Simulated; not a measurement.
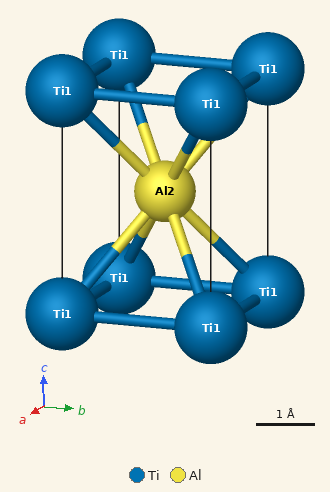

The structure (ball-and-stick view of the cell of the calculation, seen slightly off an axis; atoms are numbered from 1 in the order of the input).

## Two runs on TiAl

System: TiAl (2 atoms in the cell).
Method of run A: DFT, LDA, plane waves, PAW, no spin polarisation.

The structure derives from an entry of the Crystallography Open Database. Text and figures count atoms from 1; the logs count them from 0 in places.

Input, run A:
```yaml
crystal:
  lattice:
    - [2.7688676174, 0.0006804334, 0.0002225316]
    - [0.0006539484, 2.7688545228, -0.0003583656]
    - [-0.0002953019, 0.0004770939, 3.9920522982]
  atoms:
    - { symbol: Ti, position: [4.319e-07, -5.592e-07, -5.512e-07] }
    - { symbol: Al, position: [0.4999995681, 0.5000005592, 0.5000005512] }
basis:
  ecutwfc: 420
kpoints:
  mp_grid: { grid: [12, 12, 8] }
hamiltonian:
  xc: lda
scf:
  occupations: { method: gaussian, width: 0.15 }
  mixing: { algorithm: msr1, beta: 0.2 }
output:
  forces: true
  eigenvalues: true
  stress: true
```

Command:
```bash
dft run input.yaml --threads 1 --pin off --max-ram 2560MiB --backend cpu --events-out ev --progress --plain --runs-dir out
```

Hardware: 1 thread of Intel Xeon (Granite Rapids), 32 GiB of memory available, shared host.

Output, shortened to warnings, some set-up lines, iterations and results (run A):
```
Warning: the atoms were moved onto the symmetric positions of the space group found under crystal.symmetry.tolerance 1.0e-5 (fractional; no operation is sought that the atoms, as they stand in a round, miss by more than twice it, and no atom is moved by as much as it), and the run uses the moved positions. Before a round's move an operation carried an atom to 5.89e-6 Å from where it should land, …
Warning: 6 symmetry operations that the atoms keep within the bar at which the run's group was sought (crystal.symmetry.tolerance 1.0e-5, or twice it) were not taken beside the 2 unitary ones that the detection took (of a slab, those that keep its plane). If the more symmetric cell is meant, write the vectors of crystal.lattice to more decimals, or, with the positions in fractional coordinates, …
Basis set: ecut = 420 eV, 617 PW (Γ)
Symmetry: 2 space group operations
k-points: 580 of 1152
Initial density: superposition of atomic densities (neutral atoms: chi_scale 0, normalization atom), corrected by the library's trained network
[...]
SCF iter   1: F=—  HF=-2964.038933 eV  |F-HF|=—  |Δ(HF+E_count)|=         —  Δρ=5.34e-3  dr2=1.15e-2  ethr=1.77e-3  ⟨swp⟩=5.0  Hψ=34558  notcnv=0
SCF iter   2: F=—  HF=-2964.037828 eV  |F-HF|=—  |Δ(HF+E_count)|=   1.10e-3  Δρ=4.41e-3  dr2=7.00e-3  ethr=7.64e-5  ⟨swp⟩=1.0  Hψ=11600  notcnv=0
SCF iter   3: F=—  HF=-2964.036620 eV  |F-HF|=—  |Δ(HF+E_count)|=   1.21e-3  Δρ=1.82e-3  dr2=1.83e-3  ethr=4.67e-5  ⟨swp⟩=2.0  Hψ=10143  notcnv=0
SCF iter   4: F=—  HF=-2964.036260 eV  |F-HF|=—  |Δ(HF+E_count)|=   3.59e-4  Δρ=2.65e-4  dr2=8.87e-6  ethr=1.22e-5  ⟨swp⟩=2.1  Hψ=8065  notcnv=0
SCF iter   5: F=—  HF=-2964.036262 eV  |F-HF|=—  |Δ(HF+E_count)|=   2.01e-6  Δρ=8.64e-5  dr2=2.23e-6  ethr=5.91e-8  ⟨swp⟩=2.5  Hψ=10446  notcnv=0
SCF iter   6: F=-2964.036262 eV  HF=-2964.036262 eV  |F-HF|=2.17e-9  |Δ(HF+E_count)|=   1.32e-7  Δρ=8.05e-6  dr2=1.34e-8  ethr=6.67e-10  ⟨swp⟩=3.3  Hψ=25784  notcnv=0
SCF 1 converged in 6 iterations: F = -2964.036262 eV  dr2 = 1.34e-8
SCF converged after 6 iterations
Free energy (F): -2964.036262 eV
Harris-Foulkes:  -2964.036262 eV  (|F-HF|=2.17e-9)
Internal energy: -2964.017317 eV  (E = F + TS)
E sigma→0 (E₀):  -2964.026790 eV
Entropy (-TS):   -0.018946 eV (-9.473 meV/atom)
Fermi energy:    11.468029 eV
--- Per-component energies (eV) ---
  E_band       = -153.963289
  E_kinetic    = 298.692550
  E_local      = -1053.240409  (includes V_loc(G=0)·N_el)
  E_nonlocal   = 24.000180
  E_hartree    = 452.985519
  E_xc         = -137.299758
  E_vxc        = -152.602427  (∫ρ·V_xc dr)
  E_paw        = -1443.182110  (= ΣΔE_a)
  E_vpaw       = -176.786963  (= ΣTr[D̂ρ^β])
  E_aug_tail   = 0.000098  (compensation charges beyond the density's cutoff)
  E_ewald      = -1106.355056
  E_core_change = 0.381667  (= ΣΔE_core)
  E_smearing   = -0.018946  (= −TS)
  E_closure    = 0.000000  (closes the sum)
  Σ components = -2964.036262   (vs F -2964.036262, Δ=0.00e0)
--- Forces (eV/Å), atoms counted from 1 ---
  atom   1  Ti     0.00000000     0.00000000     0.00000000
  atom   2  Al     0.00000000     0.00000000     0.00000000
  max |Σ_I F_I| component: 0.00e0 eV/Å
--- Stress (GPa, compression-positive) ---
        0.001017      -0.018357      -0.000815
       -0.018357       0.001818       0.001252
       -0.000815       0.001252       0.012339
  P = ⅓ Tr σ = 0.0051 GPa (0.051 kbar)
```

For run B the input was changed thus:
```diff
-    - [2.7688676174, 0.0006804334, 0.0002225316]
-    - [0.0006539484, 2.7688545228, -0.0003583656]
-    - [-0.0002953019, 0.0004770939, 3.9920522982]
+    - [2.9138763813, 0.0592370663, -0.1042778988]
+    - [0.0592370663, 2.8024868547, 0.1582391323]
+    - [-0.1510046884, 0.2291458797, 3.7794017007]
-    - { symbol: Ti, position: [4.319e-07, -5.592e-07, -5.512e-07] }
-    - { symbol: Al, position: [0.4999995681, 0.5000005592, 0.5000005512] }
+    - { symbol: Ti, position: [0.0119098873, 0.0124423736, -0.0059738428] }
+    - { symbol: Al, position: [0.4880901127, 0.4875576264, 0.5059738428] }
-  mixing: { algorithm: msr1, beta: 0.2 }
+  write_density: true
+  write_potential: true
+  elf: true
+  volumetric_format: npy
```

What does this change do to the results?

With the same functional and potentials, run B lies 172.3 meV per atom higher. The pressure goes from 0.01 to 2.46 GPa. The largest force goes from 0.000 to 0.634 eV/Å. The volume per atom goes from 15.30 to 15.35 Å³. The number of SCF iterations is the same. The plane waves at Γ go from 617 to 597. On the same kind of shared host run B took about 2 times as long.

Output, shortened to warnings, some set-up lines, iterations and results (run B):
```
Basis set: ecut = 420 eV, 597 PW (Γ)
Symmetry: 1 space group operations
k-points: 580 of 1152 (time reversal used)
Initial density: superposition of atomic densities (neutral atoms: chi_scale 0, normalization atom), corrected by the library's trained network
[...]
SCF iter   1: F=—  HF=-2963.694423 eV  |F-HF|=—  |Δ(HF+E_count)|=         —  Δρ=5.87e-3  dr2=1.24e-2  ethr=1.77e-3  ⟨swp⟩=5.0  Hψ=34937  notcnv=0
SCF iter   2: F=—  HF=-2963.693098 eV  |F-HF|=—  |Δ(HF+E_count)|=   1.33e-3  Δρ=3.95e-3  dr2=7.41e-3  ethr=8.25e-5  ⟨swp⟩=1.0  Hψ=11600  notcnv=0
SCF iter   3: F=—  HF=-2963.691606 eV  |F-HF|=—  |Δ(HF+E_count)|=   1.49e-3  Δρ=4.73e-4  dr2=5.33e-5  ethr=4.94e-5  ⟨swp⟩=1.9  Hψ=7905  notcnv=0
SCF iter   4: F=—  HF=-2963.691601 eV  |F-HF|=—  |Δ(HF+E_count)|=   5.19e-6  Δρ=1.33e-4  dr2=5.91e-6  ethr=3.55e-7  ⟨swp⟩=2.7  Hψ=10805  notcnv=0
SCF iter   5: F=—  HF=-2963.691599 eV  |F-HF|=—  |Δ(HF+E_count)|=   1.42e-6  Δρ=3.61e-5  dr2=4.98e-7  ethr=3.94e-8  ⟨swp⟩=2.0  Hψ=8948  notcnv=0
SCF iter   6: F=-2963.691599 eV  HF=-2963.691599 eV  |F-HF|=2.51e-8  |Δ(HF+E_count)|=   5.35e-8  Δρ=1.21e-5  dr2=5.14e-8  ethr=6.67e-10  ⟨swp⟩=8.2  Hψ=42771  notcnv=0
SCF 1 converged in 6 iterations: F = -2963.691599 eV  dr2 = 5.14e-8
SCF converged after 6 iterations
Free energy (F): -2963.691599 eV
Harris-Foulkes:  -2963.691599 eV  (|F-HF|=2.51e-8)
Internal energy: -2963.669445 eV  (E = F + TS)
E sigma→0 (E₀):  -2963.680522 eV
Entropy (-TS):   -0.022155 eV (-11.077 meV/atom)
Fermi energy:    11.477396 eV
--- Per-component energies (eV) ---
  E_band       = -154.463284
  E_kinetic    = 299.166979
  E_local      = -1034.839369  (includes V_loc(G=0)·N_el)
  E_nonlocal   = 24.443031
  E_hartree    = 443.247191
  E_xc         = -137.332748
  E_vxc        = -152.629005  (∫ρ·V_xc dr)
  E_paw        = -1443.400998  (= ΣΔE_a)
  E_vpaw       = -177.096192  (= ΣTr[D̂ρ^β])
  E_aug_tail   = 0.000097  (compensation charges beyond the density's cutoff)
  E_ewald      = -1115.335293
  E_core_change = 0.381667  (= ΣΔE_core)
  E_smearing   = -0.022155  (= −TS)
  E_closure    = 0.000000  (closes the sum)
  Σ components = -2963.691599   (vs F -2963.691599, Δ=0.00e0)
--- Forces (eV/Å), atoms counted from 1 ---
  atom   1  Ti    -0.24457346    -0.43600670     0.38955963
  atom   2  Al     0.24456509     0.43599445    -0.38964551
  max |Σ_I F_I| component: 8.59e-5 eV/Å
--- Stress (GPa, compression-positive) ---
       -1.292363      -4.750367      11.282518
       -4.750369       2.017576     -15.334136
       11.282518     -15.334131       6.649343
  P = ⅓ Tr σ = 2.4582 GPa (24.582 kbar)
```

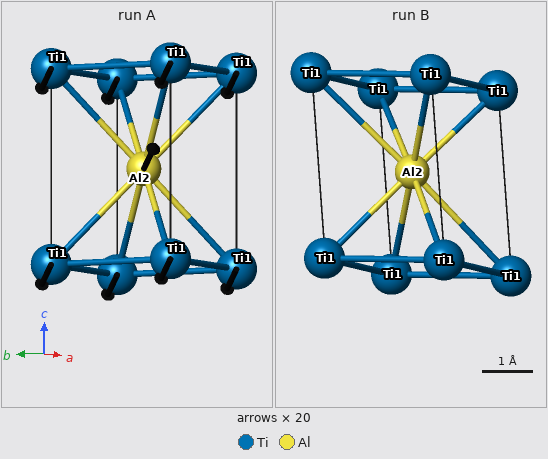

The two input geometries at one scale (ball-and-stick view of the cell of the calculation, seen at an oblique angle). The black arrows on the first give the shifts of the atoms relative to the cell, with their mean removed, magnified 20 times. The largest moves relative to the cell, 0.054 Å, are those of Ti1 and Al2. Largest moves by element: Ti 0.054 Å, Al 0.054 Å. (The mean shift of all atoms is removed.) The volume changes by +0.3 %, with a 2.769 → 2.916 Å (+5.3 %), b 2.769 → 2.808 Å (+1.4 %), c 3.992 → 3.789 Å (−5.1 %), α 90.0° → 83.4°, β 90.0° → 94.3°, γ 90.0° → 87.7°. Among the contacts that change: Ti1–Al2 2.796 → 2.526 Å, Al2–Al2 2.769 → 2.916 Å, Ti1–Ti1 2.769 → 2.916 Å.

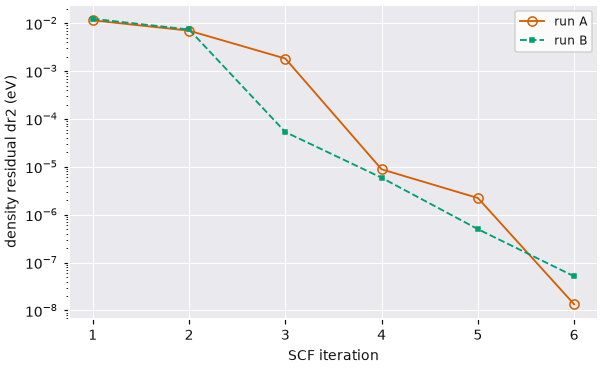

Convergence of the two runs: density residual dr2 against the SCF iteration. Run A takes 6 iterations in all, and run B takes 6.

The two runs side by side:

| quantity | run A | run B |
| --- | --- | --- |
| outcome | converged | converged |
| free energy per atom (eV) | −1482.0181 | −1481.8458 |
| energy per atom, smearing taken to zero (eV) | −1482.0134 | −1481.8403 |
| gap on the mesh (eV) | 0.00 | 0.00 |
| pressure (GPa) | 0.01 | 2.46 |
| volume per atom (Å³) | 15.30 | 15.35 |
| largest force (eV/Å) | 0.000 | 0.634 |
| SCF iterations | 6 | 6 |
| irreducible k-points | 580 | 580 |
| plane waves at Γ | 617 | 597 |
| wall time (shared host) | 7.1 s | 14 s |

For run A: Warnings: near-symmetries of the structure were not used; the structure was made exactly symmetric.
